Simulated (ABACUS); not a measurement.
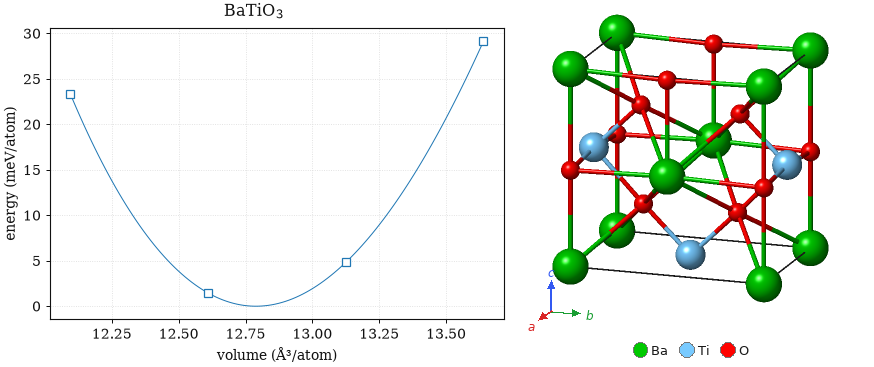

The picture above shows the energy against volume for BaTiO₃, space group Amm2 (No. 38). The conventional cell is drawn beside the plot.

Structure:
```
Ba Ti O
1.0
     3.98550    0.00000    0.00000
     0.00000    2.83690    2.84515
     0.00000   -2.83690    2.84515
Ba Ti O
1 1 3
Direct
  0.00000 0.00000 0.00000
  0.50000 0.51240 0.51240
  0.50000 0.99184 0.50524
  0.50000 0.50524 0.99184
  0.00000 0.48740 0.48740
```

Calculation (ABACUS 3.10.1): DFT in plane waves or numerical atomic orbitals with pseudopotentials, no spin polarisation; energies at scaled volumes of the given cell, shape and fractions fixed, counted from the fit's minimum, third-order Birch-Murnaghan fit. Level: r2SCAN.

| setting | value |
| --- | --- |
| k mesh | 4×4×4 |
| occupations | Fermi–Dirac |
| smearing width | 0.05 eV |
| potentials | SG15 ONCV 1.2 PBE |
| wave cutoff | 1320 eV |
| density cutoff | 5279 eV |
| program settings | basis pw |

What equilibrium volume and bulk modulus follow from the curve?

Answer. A third-order Birch–Murnaghan fit gives V0 = 12.79 Å³/atom, B0 = 182 GPa and B′ = 3.6.

Note: the atomic fractions, and in a volume scan the shape, are frozen while scaling, which makes layered, chain and framework solids too stiff.

Cost: 4 of the runs behind this (r2SCAN equation of state; inputs of 5 atoms) needed 61 to 76 s of wall time each, on 4 MPI ranks of AMD EPYC 7R43 (Zen 3). The hosts were shared with other jobs, which can slow a run.
